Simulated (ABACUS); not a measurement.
**Geometry relaxation of Ta (part 1 of 2)**

System: Ta (Im-3m, 1 atom in the cell).
Method: Kohn-Sham DFT of a periodic cell, BP86, PseudoDojo NC SR 0.4.1 PBE standard, no spin polarisation (ABACUS 3.10.1).

The structure derives from an entry of the Crystallography Open Database.

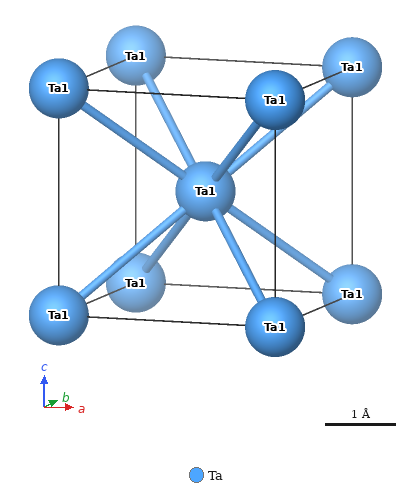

Fig. 1: The starting structure (ball-and-stick view of the cell 2 times as large as that of the calculation, set on its symmetry axes, seen slightly off an axis; atoms are numbered from 1 in the order of the input).

### Input
```
INPUT_PARAMETERS
suffix              Ta
calculation         cell-relax
basis_type          pw
pseudo_dir          ./
symmetry            1
dft_functional      GGA_X_B88+GGA_C_P86
ecutwfc             58
pseudo_rcut         10
nspin               1
nbands              11
ks_solver           dav
smearing_method     fd
smearing_sigma      0.00367493
scf_thr             1e-08
scf_nmax            100
mixing_type         broyden
mixing_beta         0.7
cal_force           1
cal_stress          1
relax_nmax          60
force_thr_ev        0.01
relax_method        cg
out_stru            1
stress_thr          1
kpar                4
```

### File STRU
```
ATOMIC_SPECIES
Ta 180.9479 Ta.upf

LATTICE_CONSTANT
5.4048073095

LATTICE_VECTORS
-0.5773502692 0.5773502692 0.5773502692
0.5773502692 -0.5773502692 0.5773502692
0.5773502692 0.5773502692 -0.5773502692

ATOMIC_POSITIONS
Cartesian

Ta
0.0
1
0.0000000000 0.0000000000 0.0000000000 1 1 1
```

### File KPT
```
K_POINTS
0
Gamma
9 9 9 0 0 0
```

Machine: 4 threads of AMD EPYC (Zen 3), 16 GiB of memory available, shared host.

Launched with:
```bash
OMP_NUM_THREADS=1 mpirun -np 4 abacus > log
```

### What the program printed
```
ABACUS v3.10.1

               Atomic-orbital Based Ab-initio Computation at UStc

 ------------------------------------------------------------------------------------

 READING GENERAL INFORMATION
                           global_out_dir = OUT.Ta/
                           global_in_card = INPUT
                               pseudo_dir = ./
                              orbital_dir =
                                    DSIZE = 4
                                    GSIZE = 1

 READING UNITCELL INFORMATION
                                    ntype = 1
                  lattice constant (Bohr) = 5.40481
              lattice constant (Angstrom) = 2.8601

 READING ATOM TYPE 1
                               atom label = Ta
                      L=0, number of zeta = 1
                      L=1, number of zeta = 1
                      L=2, number of zeta = 1
             number of atom for this type = 1

                        TOTAL ATOM NUMBER = 1
CARTESIAN COORDINATES ( UNIT =       5.404807309500 Bohr ).
    atom                   x                   y                   z     mag                  vx                  vy                  vz
tauc_Ta1            0.0000000000        0.0000000000        0.0000000000  0.0000        0.0000000000        0.0000000000        0.0000000000

                          Volume (Bohr^3) = 121.54
                             Volume (A^3) = 18.0103

 Lattice vectors: (Cartesian coordinate: in unit of a_0)
             -0.57735            +0.57735            +0.57735
             +0.57735            -0.57735            +0.57735
             +0.57735            +0.57735            -0.57735
 Reciprocal vectors: (Cartesian coordinate: in unit of 2 pi/a_0)
                   +0           +0.866025           +0.866025
            +0.866025                  +0           +0.866025
            +0.866025           +0.866025                  +0
 The esolver type has been set to : ksdft_pw

                PAO radial cut off (Bohr) = 10

 Read in pseudopotential file is Ta.upf
                     pseudopotential type = NC
          exchange-correlation functional = PBE
                 nonlocal core correction = 1
                        valence electrons = 13
                                     lmax = 3
                           number of zeta = 4
                     number of projectors = 8
                           L of projector = 0
                           L of projector = 0
                           L of projector = 1
                           L of projector = 1
                           L of projector = 2
                           L of projector = 2
                           L of projector = 3
                           L of projector = 3
 XC functional updated to : GGA_X_B88+GGA_C_P86
          exchange-correlation functional = GGA_X_B88+GGA_C_P86
     initial pseudo atomic orbital number = 10

 SETUP THE ELECTRONS NUMBER
            electron number of element Ta = 13
      total electron number of element Ta = 13
            AUTOSET number of electrons:  = 13
                           occupied bands = 7
                                   NBANDS = 11
                                   NLOCAL = 9

%%%%%%%%%%%%%%%%%%%%%%%%%%%%%%%%%%%%%%%%%%%%%%%%%%%%%%%%%%%%%%%%%%%%%%%%%%%%%%%%%%%%%%%%%%%%%%%%%%%%%%%%%%
 Warning: the number of valence electrons in pseudopotential > 5 for Ta: [Xe] 4f14 5d3 6s2
 Pseudopotentials with additional electrons can yield (more) accurate outcomes, but may be less efficient.
 If you're confident that your chosen pseudopotential is appropriate, you can safely ignore this warning.
%%%%%%%%%%%%%%%%%%%%%%%%%%%%%%%%%%%%%%%%%%%%%%%%%%%%%%%%%%%%%%%%%%%%%%%%%%%%%%%%%%%%%%%%%%%%%%%%%%%%%%%%%%

 SETUP THE PLANE WAVE BASIS
 energy cutoff for charge/potential (unit:Ry) = 232
            fft grid for charge/potential = [ 27, 27, 27 ]
                        fft grid division = [ 1, 1, 1 ]
        big fft grid for charge/potential = [ 27, 27, 27 ]
                                     nbxx = 19683
                                     nrxx = 19683

 SETUP PLANE WAVES FOR CHARGE/POTENTIAL
                    number of plane waves = 7155
                         number of sticks = 507

 PARALLEL PW FOR CHARGE/POTENTIAL
     PROC   COLUMNS(POT)             PW
        1            507           7155
 --------------- sum -------------------
        1            507           7155
                            number of |g| = 107
                                  max |g| = 171
                                  min |g| = 0

----------- Double Check Mixing Parameters Begin ------------
mixing_type: broyden
mixing_beta: 0.7
mixing_gg0: 1
mixing_gg0_min: 0.1
mixing_ndim: 8
----------- Double Check Mixing Parameters End ------------

 LATTICE VECTORS: (CARTESIAN COORDINATE: IN UNIT OF A0)
             -0.57735            +0.57735            +0.57735
             +0.57735            -0.57735            +0.57735
             +0.57735            +0.57735            -0.57735
                       right hand lattice = 1
                                   NORM_A = 1
                                   NORM_B = 1
                                   NORM_C = 1
                           ALPHA (DEGREE) = 109.471
                           BETA  (DEGREE) = 109.471
                           GAMMA (DEGREE) = 109.471

 The lattice vectors have been changed (STRU_SIMPLE.cif)

(for optimal symmetric configuration:)
                             BRAVAIS TYPE = 2
                     BRAVAIS LATTICE NAME = 02. Cubic I (body-centered)
                                    ibrav = 2
                                    IBRAV = 2
                                  BRAVAIS = BODY CENTERED CUBIC
                       LATTICE CONSTANT A = 1.1547
Original cell was already a primitive cell.
                        ROTATION MATRICES = 48
              PURE POINT GROUP OPERATIONS = 48
                   SPACE GROUP OPERATIONS = 48
                              POINT GROUP = O_h
               POINT GROUP IN SPACE GROUP = O_h

 SETUP K-POINTS
                                    nspin = 1
                   Input type of k points = Monkhorst-Pack(Gamma)
                                   nkstot = 729
                       right hand lattice = 1
(for reciprocal lattice: )
                             BRAVAIS TYPE = 3
                     BRAVAIS LATTICE NAME = 03. Cubic F (face-centered)
                                    ibrav = 3
                       right hand lattice = 1
(for k-lattice: )
                             BRAVAIS TYPE = 3
                     BRAVAIS LATTICE NAME = 03. Cubic F (face-centered)
                                    ibrav = 3
                       right hand lattice = 1
                        ROTATION MATRICES = 48
                               nkstot_ibz = 35
K-POINTS REDUCTION ACCORDING TO SYMMETRY
     IBZ    DIRECT_X    DIRECT_Y    DIRECT_Z  WEIGHT  ibz2bz
       1  0.00000000  0.00000000  0.00000000  0.0014       0
       2 -0.11111111  0.11111111  0.00000000  0.0165       1
       3 -0.22222222  0.22222222  0.00000000  0.0165       2
       4 -0.33333333  0.33333333  0.00000000  0.0165       3
       5 -0.44444444  0.44444444  0.00000000  0.0165       4
       6 -0.22222222  0.11111111  0.11111111  0.0329      10
       7 -0.11111111 -0.22222222  0.33333333  0.0658      11
       8 -0.44444444  0.33333333  0.11111111  0.0658      12
       9  0.44444444  0.44444444  0.11111111  0.0329      13
      10 -0.22222222 -0.22222222  0.44444444  0.0329      20
      11  0.44444444  0.33333333  0.22222222  0.0658      21
      12  0.33333333  0.33333333  0.33333333  0.0110      30
      13 -0.11111111 -0.11111111  0.33333333  0.0110      91
      14 -0.11111111 -0.22222222  0.44444444  0.0329      92
      15  0.44444444  0.33333333  0.11111111  0.0329      93
      16 -0.11111111  0.11111111  0.11111111  0.0082      98
      17  0.44444444  0.22222222  0.22222222  0.0329     101
      18  0.33333333  0.33333333  0.22222222  0.0329     102
      19 -0.22222222  0.22222222  0.11111111  0.0329     106
      20 -0.33333333  0.33333333  0.11111111  0.0329     114
      21 -0.33333333  0.22222222  0.22222222  0.0329     115
      22 -0.44444444  0.44444444  0.11111111  0.0329     122
      23 -0.44444444  0.33333333  0.22222222  0.0658     123
      24  0.44444444  0.44444444  0.22222222  0.0329     131
      25  0.44444444  0.33333333  0.33333333  0.0329     132
      26  0.22222222  0.22222222  0.33333333  0.0110     182
      27 -0.22222222  0.22222222  0.22222222  0.0082     187
      28 -0.33333333  0.33333333  0.22222222  0.0329     195
      29 -0.44444444  0.44444444  0.22222222  0.0329     203
      30 -0.44444444  0.33333333  0.33333333  0.0329     204
[... 5 further k points ...]

                               nkstot now = 35
[... K-POINTS DIRECT COORDINATES: 35 rows ...]

           k-point number in this process = 9
       minimum distributed K point number = 8
[... stars of the k points ...]

[... K-POINTS CARTESIAN COORDINATES: 9 rows ...]

[... K-POINTS DIRECT COORDINATES: 9 rows ...]

 SETUP PLANE WAVES FOR WAVE FUNCTIONS
     energy cutoff for wavefunc (unit:Ry) = 58
              fft grid for wave functions = [ 27, 27, 27 ]
                    number of plane waves = 1433
                         number of sticks = 173

 PARALLEL PW FOR WAVE FUNCTIONS
     PROC   COLUMNS(POT)             PW
        1            173           1433
 --------------- sum -------------------
        1            173           1433

 SETUP NONLOCAL PSEUDOPOTENTIALS IN PLANE WAVE BASIS
 Ta non-local projectors:
 projector 1 L=0
 projector 2 L=0
 projector 3 L=1
 projector 4 L=1
 projector 5 L=2
 projector 6 L=2
 projector 7 L=3
 projector 8 L=3
      TOTAL NUMBER OF NONLOCAL PROJECTORS = 32

 Init Non-Local PseudoPotential table :
 Init Non-Local-Pseudopotential done.

                                     npwx = 935

 Make real space PAO into reciprocal space.
       max mesh points in Pseudopotential = 1001
     dq(describe PAO in reciprocal space) = 0.01
                                    max q = 1531

 number of pseudo atomic orbitals for Ta is 4
WARNING: norm of atomic wavefunction # 3 of atomic type Ta is 0.999937, renormalized
WARNING: norm of atomic wavefunction # 4 of atomic type Ta is 0.999865, renormalized

 -------------------------------------------
 STEP OF RELAXATION : 1
 -------------------------------------------
                                 init_chg = atomic

 PW ALGORITHM --------------- ION=   1  ELEC=   1--------------------------------
 Notice: Threshold on eigenvalues was too large.
 hsover_error=0.13 > DRHO=0.0201304
 Origin diag ethr = 0.01
 New diag ethr = 0.000154849

 Density error is 0.0210901691943
                          Error Threshold = 0.000154849319589
----------------------------------------------------------
     Energy           Rydberg                 eV
----------------------------------------------------------
 E_KohnSham     -130.3496738156      -1773.4982963339
 E_Harris       -131.1469569286      -1784.3458895901
 E_Fermi        1.3755558975         18.7153981233
----------------------------------------------------------

 PW ALGORITHM --------------- ION=   1  ELEC=   2--------------------------------

 Density error is 0.00039498328384
                          Error Threshold = 0.000162232070726
----------------------------------------------------------
     Energy           Rydberg                 eV
----------------------------------------------------------
 E_KohnSham     -130.3531865237      -1773.5460891790
 E_Harris       -130.3468913470      -1773.4604389064
 E_Fermi        1.3578535859         18.4745458176
----------------------------------------------------------

 PW ALGORITHM --------------- ION=   1  ELEC=   3--------------------------------

 Density error is 4.30899434009e-05
                          Error Threshold = 3.03833295262e-06
----------------------------------------------------------
     Energy           Rydberg                 eV
----------------------------------------------------------
 E_KohnSham     -130.3532215154      -1773.5465652650
 E_Harris       -130.3617585828      -1773.6627180262
 E_Fermi        1.3579067993         18.4752698230
----------------------------------------------------------

 PW ALGORITHM --------------- ION=   1  ELEC=   4--------------------------------

 Density error is 1.31518998754e-07
                          Error Threshold = 3.31461103084e-07
```
